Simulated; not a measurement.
Input file:

```
crystal:
  lattice:
    - [4.1624607602, 0.0, 0.0]
    - [0.0, 4.1624607602, 0.0]
    - [0.0, 0.0, 4.1624607602]
  atoms:
    - { symbol: K, position: [0.0, 0.0, 0.0] }
    - { symbol: I, position: [0.5, 0.5, 0.5] }
basis:
  ecutwfc: 420
kpoints:
  mp_grid: { grid: [6, 6, 6] }
hamiltonian:
  xc: pbe
scf:
  occupations: { method: gaussian, width: 0.05 }
output:
  forces: true
  stress: true
  eigenvalues: true
  write_density: true
  write_potential: true
  elf: true
  volumetric_format: npy
```

Run with:

```sh
dft run input.yaml --threads 1 --pin off --max-ram 1228MiB --backend cpu --events-out ev --progress --plain --runs-dir out
```

Below, planes, directions and counts refer to the conventional cell (a = 4.16 Å, b = 4.16 Å, c = 4.16 Å, α = 90.00°, β = 90.00°, γ = 90.00°).

Space group Pm-3m; a structure from a database of computed crystals, not necessarily the ambient phase; changed on purpose from its base cell (strain -0.030 along x and y, -0.030 along z, atoms carried along); computed pressure about 2 GPa in this cell.

All numbers below come from an electronic-structure code, DFT PBE, scalar-relativistic, plane waves, PAW.

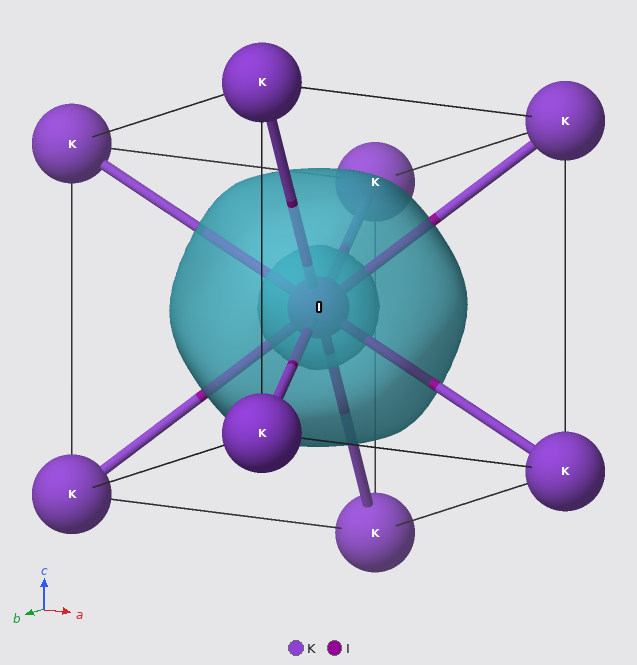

KI. Isosurface of the ELF at 0.55 (cyan), seen at an oblique angle. Core shells and regions of very low density are left out. Sticks mark near contacts.

Core electrons are frozen (PAW), and the valence fields are smoothed inside the atomic spheres.

Question: Where are the electrons localised?

Answer: The ELF exceeds this value in one region wrapped around I (its valence shell), counted in one cell of 2 atoms. Any copies at cell faces, edges or corners count once.

Values along the shortest contacts:
K–I (3.60 Å): the ELF peaks at about 0.80 in the valence shell of I, 1.4 Å from its nucleus, and drops to about 0.05 between the two atoms: an ionic contact with no shared pair.

Cost: the PBE single point behind this (2 atoms in its input) took 2.4 s (wall time) on one thread (processor not recorded). The program was a development build.
